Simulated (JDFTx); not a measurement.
# MnAs: geometry relaxation (part 3 of 3)

The same run, continued: MnAs (P6₃/mmc, 4 atoms in the cell); Kohn-Sham DFT of a periodic cell, PBE with D3(BJ), PseudoDojo-SR-PBE-0.5-standard, spin-polarised (JDFTx 1.7.0 (patched build)); cutoff 1306.15 eV, 3×3×2 k-mesh, fermi-dirac of 0.05 eV, collinear spins. The structure derives from an entry of the Crystallography Open Database. The settings are looser than a standard set-up, so the numbers are not reference values.

Geometry of the input (Å; fractional positions):
```
3.7100  0.0000  0.0000
-1.8550  3.2130  0.0000
0.0000  0.0000  5.6910
As 0.6667  0.3333  0.7500
As 0.3333  0.6667  0.2500
Mn 0.0000  0.0000  0.5000
Mn 0.0000  0.0000  0.0000
```

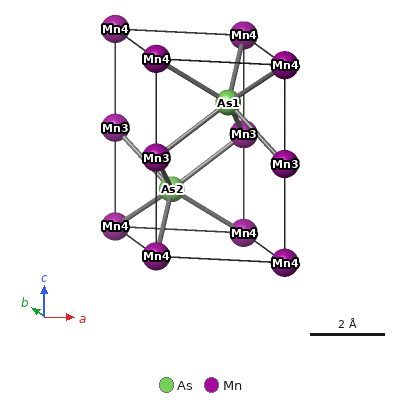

The geometry at step 4 of the log (ball-and-stick view of the cell of the calculation, seen slightly off an axis; atoms are numbered from 1 in the order of the input).

### The program's output, continued
```
# Strain tensor in Cartesian coordinates:
[   -0.0409516            0            0  ]
[            0   -0.0409516            0  ]
[            0            0   -0.0291805  ]

# Stress tensor in Cartesian coordinates [Eh/a0^3]:
[   4.2085e-06            0            0  ]
[            0   4.2085e-06            0  ]
[            0            0  -6.8498e-06  ]

# Ionic positions in lattice coordinates:
ion As   0.666666666666667   0.333333333333333   0.750000000000000 1
ion As   0.333333333333333   0.666666666666667   0.250000000000000 1
ion Mn   0.000000000000000   0.000000000000000   0.500000000000000 1
ion Mn  -0.000000000000000  -0.000000000000000  -0.000000000000000 1

# Forces in Cartesian coordinates:
force As  -0.000000000000000  -0.000000000000000   0.000000000000000 1
force As   0.000000000000000   0.000000000000000   0.000000000000000 1
force Mn  -0.000000000000000  -0.000000000000000  -0.000000000000000 1
force Mn   0.000000000000000  -0.000000000000000   0.000000000000000 1

# Energy components:
   Eewald =     -271.2291508149363608
       EH =      109.9960487755018619
     Eloc =     -314.7453362641764443
      Enl =     -119.1917213061418153
     EvdW =       -0.0612164805056136
      Exc =      -84.2968173816028497
 Exc_core =       30.2852845663183601
       KE =      249.4624028224579035
-------------------------------------
     Etot =     -399.7805060830850152
       TS =        0.0003527076148305
-------------------------------------
        F =     -399.7808587906998241

LatticeMinimize: Iter:   5  F: -399.780858790699824  |grad|_K:  4.813e-04  alpha:  1.000e+00  linmin: -9.732e-01

#--- Lowdin population analysis ---
# oxidation-state As -0.441 -0.441
# magnetic-moments As -0.178 -0.178
# oxidation-state Mn +0.607 +0.607
# magnetic-moments Mn +2.909 +2.909

Computing DFT-D3 correction:
# coordination-number As 7.338 7.338
# coordination-number Mn 7.359 7.359
# diagonal-C6 As 224.29 224.29
# diagonal-C6 Mn 113.85 113.85
EvdW_6 =   -0.034511
EvdW_8 =   -0.026719

-------- Electronic minimization -----------
Will mix electronic density at each iteration.
	FillingsUpdate:  mu: +0.573972988  nElectrons: 60.000000  magneticMoment: [ Abs: 6.10424  Tot: +5.44232 ]
	FillingsUpdate:  mu: +0.574174023  nElectrons: 60.000000  magneticMoment: [ Abs: 6.10537  Tot: +5.44356 ]
SCF: Cycle:  0   F: -399.780861864000599   dF: -6.003e-06   |Residual|: 6.449e-04   |deigs|: 1.565e-06
	FillingsUpdate:  mu: +0.574062342  nElectrons: 60.000000  magneticMoment: [ Abs: 6.10508  Tot: +5.44358 ]
SCF: Cycle:  1   F: -399.780862225161002   dF: -3.612e-07   |Residual|: 4.481e-04   |deigs|: 8.262e-05
	FillingsUpdate:  mu: +0.574116881  nElectrons: 60.000000  magneticMoment: [ Abs: 6.10486  Tot: +5.44357 ]
[... 4 further cycles ...]
SCF: Cycle:  6   F: -399.780862503687501   dF: -5.068e-10   |Residual|: 4.307e-06   |deigs|: 2.864e-07
	FillingsUpdate:  mu: +0.574104287  nElectrons: 60.000000  magneticMoment: [ Abs: 6.10472  Tot: +5.44357 ]
SCF: Cycle:  7   F: -399.780862503861897   dF: -1.744e-10   |Residual|: 1.942e-06   |deigs|: 1.191e-07
SCF: Converged (|Delta E|<1.000000e-09 for 2 iters).

Setting wave functions to eigenvectors of Hamiltonian

Computing DFT-D3 correction:
# coordination-number As 7.338 7.338
# coordination-number Mn 7.359 7.359
# diagonal-C6 As 224.29 224.29
# diagonal-C6 Mn 113.85 113.85
EvdW_6 =   -0.034511
EvdW_8 =   -0.026719
# Lattice vectors:
R =
[      6.71904     -3.35952            0  ]
[            0      5.81886            0  ]
[            0            0      10.4529  ]
unit cell volume = 408.681

# Strain tensor in Cartesian coordinates:
[   -0.0416267            0            0  ]
[            0   -0.0416267            0  ]
[            0            0   -0.0280334  ]

# Stress tensor in Cartesian coordinates [Eh/a0^3]:
[  1.17493e-06            0            0  ]
[            0  1.17493e-06            0  ]
[            0            0 -2.13036e-06  ]

# Ionic positions in lattice coordinates:
ion As   0.666666666666667   0.333333333333333   0.750000000000000 1
ion As   0.333333333333333   0.666666666666667   0.250000000000000 1
ion Mn   0.000000000000000   0.000000000000000   0.500000000000000 1
ion Mn  -0.000000000000000  -0.000000000000000  -0.000000000000000 1

# Forces in Cartesian coordinates:
force As  -0.000000000000000  -0.000000000000000   0.000000000000000 1
force As   0.000000000000000   0.000000000000000  -0.000000000000000 1
force Mn   0.000000000000000  -0.000000000000000  -0.000000000000000 1
force Mn  -0.000000000000000  -0.000000000000000  -0.000000000000000 1

# Energy components:
   Eewald =     -271.2637151388354368
       EH =      109.9709918063694545
     Eloc =     -314.6861766242432168
      Enl =     -119.1918405189801433
     EvdW =       -0.0612291044035988
      Exc =      -84.2970614894684900
 Exc_core =       30.2852845630099274
       KE =      249.4632390318855926
-------------------------------------
     Etot =     -399.7805074746661376
       TS =        0.0003550291957803
-------------------------------------
        F =     -399.7808625038618970

LatticeMinimize: Iter:   6  F: -399.780862503861897  |grad|_K:  1.433e-04  alpha:  1.000e+00  linmin: -9.993e-01

#--- Lowdin population analysis ---
# oxidation-state As -0.441 -0.441
# magnetic-moments As -0.177 -0.177
# oxidation-state Mn +0.608 +0.608
# magnetic-moments Mn +2.909 +2.909

Computing DFT-D3 correction:
# coordination-number As 7.338 7.338
# coordination-number Mn 7.356 7.356
# diagonal-C6 As 224.29 224.29
# diagonal-C6 Mn 113.85 113.85
EvdW_6 =   -0.034512
EvdW_8 =   -0.026719

-------- Electronic minimization -----------
Will mix electronic density at each iteration.
	FillingsUpdate:  mu: +0.574104287  nElectrons: 60.000000  magneticMoment: [ Abs: 6.10449  Tot: +5.44337 ]
	FillingsUpdate:  mu: +0.574145627  nElectrons: 60.000000  magneticMoment: [ Abs: 6.10463  Tot: +5.44357 ]
SCF: Cycle:  0   F: -399.780862773494675   dF: -1.033e-06   |Residual|: 2.513e-04   |deigs|: 2.991e-07
	FillingsUpdate:  mu: +0.574107220  nElectrons: 60.000000  magneticMoment: [ Abs: 6.10457  Tot: +5.44358 ]
SCF: Cycle:  1   F: -399.780862829321165   dF: -5.583e-08   |Residual|: 1.581e-04   |deigs|: 2.764e-05
	FillingsUpdate:  mu: +0.574126969  nElectrons: 60.000000  magneticMoment: [ Abs: 6.10451  Tot: +5.44357 ]
[... 2 further cycles ...]
SCF: Cycle:  4   F: -399.780862864205972   dF: -8.581e-10   |Residual|: 7.361e-06   |deigs|: 1.311e-06
	FillingsUpdate:  mu: +0.574121232  nElectrons: 60.000000  magneticMoment: [ Abs: 6.10449  Tot: +5.44357 ]
SCF: Cycle:  5   F: -399.780862864465689   dF: -2.597e-10   |Residual|: 3.674e-06   |deigs|: 5.212e-07
SCF: Converged (|Delta E|<1.000000e-09 for 2 iters).

Setting wave functions to eigenvectors of Hamiltonian

Computing DFT-D3 correction:
# coordination-number As 7.338 7.338
# coordination-number Mn 7.356 7.356
# diagonal-C6 As 224.29 224.29
# diagonal-C6 Mn 113.85 113.85
EvdW_6 =   -0.034512
EvdW_8 =   -0.026719
# Lattice vectors:
R =
[      6.71722     -3.35861            0  ]
[            0      5.81728            0  ]
[            0            0      10.4582  ]
unit cell volume = 408.666

# Strain tensor in Cartesian coordinates:
[   -0.0418866            0            0  ]
[            0   -0.0418866            0  ]
[            0            0   -0.0275413  ]

# Stress tensor in Cartesian coordinates [Eh/a0^3]:
[  2.20891e-07            0            0  ]
[            0  2.20891e-07            0  ]
[            0            0  1.18247e-07  ]

# Ionic positions in lattice coordinates:
ion As   0.666666666666667   0.333333333333333   0.750000000000000 1
ion As   0.333333333333333   0.666666666666667   0.250000000000000 1
ion Mn   0.000000000000000   0.000000000000000   0.500000000000000 1
ion Mn  -0.000000000000000  -0.000000000000000  -0.000000000000000 1

# Forces in Cartesian coordinates:
force As  -0.000000000000000  -0.000000000000000   0.000000000000000 1
force As  -0.000000000000000  -0.000000000000000   0.000000000000000 1
force Mn   0.000000000000000  -0.000000000000000   0.000000000000000 1
force Mn   0.000000000000000   0.000000000000000  -0.000000000000000 1

# Energy components:
   Eewald =     -271.2727729442298710
       EH =      109.9635966681806707
     Eloc =     -314.6698184405322536
      Enl =     -119.1919563495160332
     EvdW =       -0.0612307342266952
      Exc =      -84.2970856952167935
 Exc_core =       30.2852845662356067
       KE =      249.4634761555310263
-------------------------------------
     Etot =     -399.7805067737742775
       TS =        0.0003560906913875
-------------------------------------
        F =     -399.7808628644656892

LatticeMinimize: Iter:   7  F: -399.780862864465689  |grad|_K:  1.771e-05  alpha:  1.000e+00  linmin: -2.825e-01

#--- Lowdin population analysis ---
# oxidation-state As -0.441 -0.441
# magnetic-moments As -0.177 -0.177
# oxidation-state Mn +0.608 +0.608
# magnetic-moments Mn +2.909 +2.909

Computing DFT-D3 correction:
# coordination-number As 7.338 7.338
# coordination-number Mn 7.357 7.357
# diagonal-C6 As 224.29 224.29
# diagonal-C6 Mn 113.85 113.85
EvdW_6 =   -0.034516
EvdW_8 =   -0.026722

-------- Electronic minimization -----------
Will mix electronic density at each iteration.
	FillingsUpdate:  mu: +0.574121232  nElectrons: 60.000000  magneticMoment: [ Abs: 6.10375  Tot: +5.44292 ]
	FillingsUpdate:  mu: +0.574206917  nElectrons: 60.000000  magneticMoment: [ Abs: 6.10442  Tot: +5.44357 ]
SCF: Cycle:  0   F: -399.780862851860832   dF: -7.148e-09   |Residual|: 6.448e-05   |deigs|: 3.403e-08
	FillingsUpdate:  mu: +0.574191591  nElectrons: 60.000000  magneticMoment: [ Abs: 6.10427  Tot: +5.44356 ]
SCF: Cycle:  1   F: -399.780862855676503   dF: -3.816e-09   |Residual|: 5.511e-05   |deigs|: 1.259e-05
	FillingsUpdate:  mu: +0.574198127  nElectrons: 60.000000  magneticMoment: [ Abs: 6.10422  Tot: +5.44356 ]
SCF: Cycle:  2   F: -399.780862860237278   dF: -4.561e-09   |Residual|: 8.414e-06   |deigs|: 5.907e-06
	FillingsUpdate:  mu: +0.574197420  nElectrons: 60.000000  magneticMoment: [ Abs: 6.10413  Tot: +5.44355 ]
SCF: Cycle:  3   F: -399.780862860312084   dF: -7.481e-11   |Residual|: 2.406e-06   |deigs|: 6.742e-07
	FillingsUpdate:  mu: +0.574197513  nElectrons: 60.000000  magneticMoment: [ Abs: 6.10414  Tot: +5.44355 ]
SCF: Cycle:  4   F: -399.780862860323396   dF: -1.131e-11   |Residual|: 1.287e-06   |deigs|: 1.184e-07
SCF: Converged (|Delta E|<1.000000e-09 for 2 iters).

Setting wave functions to eigenvectors of Hamiltonian

Computing DFT-D3 correction:
# coordination-number As 7.338 7.338
# coordination-number Mn 7.357 7.357
# diagonal-C6 As 224.29 224.29
# diagonal-C6 Mn 113.85 113.85
EvdW_6 =   -0.034516
EvdW_8 =   -0.026722
LatticeMinimize: 	Wolfe criterion not satisfied: alpha: 1  (E-E0)/|gdotd0|: 0.422286  gdotd/gdotd0: -1.98223 (taking cubic step)

Computing DFT-D3 correction:
# coordination-number As 7.338 7.338
# coordination-number Mn 7.357 7.357
# diagonal-C6 As 224.29 224.29
# diagonal-C6 Mn 113.85 113.85
EvdW_6 =   -0.034513
EvdW_8 =   -0.026720

-------- Electronic minimization -----------
Will mix electronic density at each iteration.
	FillingsUpdate:  mu: +0.574197513  nElectrons: 60.000000  magneticMoment: [ Abs: 6.10460  Tot: +5.44396 ]
	FillingsUpdate:  mu: +0.574143455  nElectrons: 60.000000  magneticMoment: [ Abs: 6.10418  Tot: +5.44355 ]
SCF: Cycle:  0   F: -399.780862862868958   dF: -2.764e-09   |Residual|: 3.671e-05   |deigs|: 8.802e-09
	FillingsUpdate:  mu: +0.574152154  nElectrons: 60.000000  magneticMoment: [ Abs: 6.10428  Tot: +5.44355 ]
SCF: Cycle:  1   F: -399.780862864921630   dF: -2.053e-09   |Residual|: 2.919e-05   |deigs|: 7.099e-06
	FillingsUpdate:  mu: +0.574148674  nElectrons: 60.000000  magneticMoment: [ Abs: 6.10431  Tot: +5.44356 ]
SCF: Cycle:  2   F: -399.780862866137966   dF: -1.216e-09   |Residual|: 5.649e-06   |deigs|: 3.166e-06
	FillingsUpdate:  mu: +0.574149366  nElectrons: 60.000000  magneticMoment: [ Abs: 6.10435  Tot: +5.44356 ]
SCF: Cycle:  3   F: -399.780862866171219   dF: -3.325e-11   |Residual|: 2.210e-06   |deigs|: 5.625e-07
	FillingsUpdate:  mu: +0.574149176  nElectrons: 60.000000  magneticMoment: [ Abs: 6.10435  Tot: +5.44356 ]
SCF: Cycle:  4   F: -399.780862866179405   dF: -8.185e-12   |Residual|: 7.675e-07   |deigs|: 1.613e-07
SCF: Converged (|Delta E|<1.000000e-09 for 2 iters).

Setting wave functions to eigenvectors of Hamiltonian

Computing DFT-D3 correction:
# coordination-number As 7.338 7.338
# coordination-number Mn 7.357 7.357
# diagonal-C6 As 224.29 224.29
# diagonal-C6 Mn 113.85 113.85
EvdW_6 =   -0.034513
EvdW_8 =   -0.026720
# Lattice vectors:
R =
[       6.7171     -3.35855            0  ]
[            0      5.81718            0  ]
[            0            0      10.4581  ]
unit cell volume = 408.648

# Strain tensor in Cartesian coordinates:
[   -0.0419034            0            0  ]
[            0   -0.0419034            0  ]
[            0            0   -0.0275502  ]

# Stress tensor in Cartesian coordinates [Eh/a0^3]:
[  1.38794e-08            0            0  ]
[            0  1.38794e-08            0  ]
[            0            0 -7.41954e-08  ]

# Ionic positions in lattice coordinates:
ion As   0.666666666666667   0.333333333333333   0.750000000000000 1
ion As   0.333333333333333   0.666666666666667   0.250000000000000 1
ion Mn   0.000000000000000   0.000000000000000   0.500000000000000 1
ion Mn  -0.000000000000000  -0.000000000000000  -0.000000000000000 1

# Forces in Cartesian coordinates:
force As  -0.000000000000000  -0.000000000000000  -0.000000000000000 1
force As   0.000000000000000  -0.000000000000000  -0.000000000000000 1
force Mn  -0.000000000000000   0.000000000000000  -0.000000000000000 1
force Mn   0.000000000000000  -0.000000000000000  -0.000000000000000 1

# Energy components:
   Eewald =     -271.2768306027841163
       EH =      109.9612895414894780
     Eloc =     -314.6635337665004499
      Enl =     -119.1919106499334617
     EvdW =       -0.0612334712054345
      Exc =      -84.2971450846808779
 Exc_core =       30.2852845675090379
       KE =      249.4635727126017173
-------------------------------------
     Etot =     -399.7805067535041417
       TS =        0.0003561126752466
-------------------------------------
        F =     -399.7808628661794046

LatticeMinimize: Iter:   8  F: -399.780862866179405  |grad|_K:  4.069e-06  alpha:  3.675e-01  linmin:  9.437e-02
LatticeMinimize: Converged (|Delta F|<1.000000e-06 for 2 iters).

#--- Lowdin population analysis ---
# oxidation-state As -0.441 -0.441
# magnetic-moments As -0.177 -0.177
# oxidation-state Mn +0.608 +0.608
# magnetic-moments Mn +2.909 +2.909

Dumping 'run.eigStats' ...
	eMin: -2.396410 at state 0 ( [ +0.000000 +0.000000 +0.000000 ] spin 1 )
	HOMO: +0.565244 at state 10 ( [ +0.333333 +0.333333 +0.000000 ] spin -1 )
	mu  : +0.574149
	LUMO: +0.577417 at state 7 ( [ +0.000000 +0.000000 +0.500000 ] spin -1 )
	eMax: +1.079809 at state 10 ( [ +0.333333 +0.333333 +0.000000 ] spin -1 )
	HOMO-LUMO gap: +0.012174
	Optical gap  : +0.029072 at state 10 ( [ +0.333333 +0.333333 +0.000000 ] spin -1 )
Done!
```

### Trajectory as extended XYZ (Å, eV, eV/Å), 9 frames, from step=0 to step=8
```
4
Lattice="3.7100 0.0000 0.0000 -1.8550 3.2130 0.0000 0.0000 0.0000 5.6910" Properties=species:S:1:pos:R:3:forces:R:3 step=0 energy=-10878.34879
As    1.8550    1.0710    4.2682    0.0000   0.0000   0.0000
As    0.0000    2.1420    1.4227    0.0000   0.0000   0.0000
Mn    0.0000    0.0000    2.8455    0.0000   0.0000   0.0000
Mn    0.0000    0.0000    0.0000    0.0000   0.0000   0.0000
4
Lattice="3.6865 0.0000 0.0000 -1.8433 3.1926 0.0000 0.0000 0.0000 5.6579" Properties=species:S:1:pos:R:3:forces:R:3 step=1 energy=-10878.40581
As    1.8433    1.0642    4.2434    0.0000   0.0000   0.0000
As    0.0000    2.1284    1.4145    0.0000   0.0000   0.0000
Mn    0.0000    0.0000    2.8289    0.0000   0.0000   0.0000
Mn    0.0000    0.0000    0.0000    0.0000   0.0000   0.0000
4
Lattice="3.5203 0.0000 0.0000 -1.7602 3.0487 0.0000 0.0000 0.0000 5.4334" Properties=species:S:1:pos:R:3:forces:R:3 step=2 energy=-10878.55103
As    1.7602    1.0162    4.0750    0.0000   0.0000   0.0000
As    0.0000    2.0325    1.3583    0.0000   0.0000   0.0000
Mn    0.0000    0.0000    2.7167    0.0000   0.0000   0.0000
Mn    0.0000    0.0000    0.0000    0.0000   0.0000   0.0000
4
Lattice="3.5769 0.0000 0.0000 -1.7885 3.0977 0.0000 0.0000 0.0000 5.5429" Properties=species:S:1:pos:R:3:forces:R:3 step=3 energy=-10878.58621
As    1.7885    1.0326    4.1572    0.0000   0.0000   0.0000
As    0.0000    2.0651    1.3857    0.0000   0.0000   0.0000
Mn    0.0000    0.0000    2.7715    0.0000   0.0000   0.0000
Mn    0.0000    0.0000    0.0000    0.0000   0.0000   0.0000
4
Lattice="3.5600 0.0000 0.0000 -1.7800 3.0831 0.0000 0.0000 0.0000 5.5218" Properties=species:S:1:pos:R:3:forces:R:3 step=4 energy=-10878.59124
As    1.7800    1.0277    4.1414    0.0000   0.0000   0.0000
As    0.0000    2.0554    1.3805    0.0000   0.0000   0.0000
Mn    0.0000    0.0000    2.7609    0.0000   0.0000   0.0000
Mn    0.0000    0.0000    0.0000    0.0000   0.0000   0.0000
4
Lattice="3.5581 0.0000 0.0000 -1.7790 3.0814 0.0000 0.0000 0.0000 5.5249" Properties=species:S:1:pos:R:3:forces:R:3 step=5 energy=-10878.59136
As    1.7790    1.0271    4.1437    0.0000   0.0000   0.0000
As    0.0000    2.0543    1.3812    0.0000   0.0000   0.0000
Mn    0.0000    0.0000    2.7625    0.0000   0.0000   0.0000
Mn    0.0000    0.0000    0.0000    0.0000   0.0000   0.0000
4
Lattice="3.5556 0.0000 0.0000 -1.7778 3.0792 0.0000 0.0000 0.0000 5.5314" Properties=species:S:1:pos:R:3:forces:R:3 step=6 energy=-10878.59146
As    1.7778    1.0264    4.1486    0.0000   0.0000   0.0000
As    0.0000    2.0528    1.3829    0.0000   0.0000   0.0000
Mn    0.0000    0.0000    2.7657    0.0000   0.0000   0.0000
Mn    0.0000    0.0000    0.0000    0.0000   0.0000   0.0000
4
Lattice="3.5546 0.0000 0.0000 -1.7773 3.0784 0.0000 0.0000 0.0000 5.5342" Properties=species:S:1:pos:R:3:forces:R:3 step=7 energy=-10878.59147
As    1.7773    1.0261    4.1507    0.0000   0.0000   0.0000
As    0.0000    2.0522    1.3836    0.0000   0.0000   0.0000
Mn    0.0000    0.0000    2.7671    0.0000   0.0000   0.0000
Mn    0.0000    0.0000    0.0000    0.0000   0.0000   0.0000
4
Lattice="3.5545 0.0000 0.0000 -1.7773 3.0783 0.0000 0.0000 0.0000 5.5342" Properties=species:S:1:pos:R:3:forces:R:3 step=8 energy=-10878.59147
As    1.7773    1.0261    4.1506    0.0000   0.0000   0.0000
As    0.0000    2.0522    1.3835    0.0000   0.0000   0.0000
Mn    0.0000    0.0000    2.7671    0.0000   0.0000   0.0000
Mn    0.0000    0.0000    0.0000    0.0000   0.0000   0.0000
```

### Summary

```csv
quantity,value
outcome,converged
space group (tolerance 0.01 Å),P6₃/mmc (194)
electrons treated,60
free energy,−10878.5915 eV
Fermi energy,15.623 eV
gap on the k-point mesh,none (metallic)
net moment of the cell,5.44 μB
integrated absolute moment,6.10 μB
pressure,0.00 GPa
final volume,60.56 Å³
largest force (length of the vector) at the end,under 0.001 eV/Å
final cell,"a = 3.555 Å, b = 3.555 Å, c = 5.534 Å, α = 90.00°, β = 90.00°, γ = 120.00°"
hardware,"1 thread of Intel Xeon @ 2.70GHz, 189 GiB of memory available, shared host"
```

### Notes

The settings depart from the standard set-up of this series, which can bear on the numbers. Points of doubt noted for this run: coarse mesh.
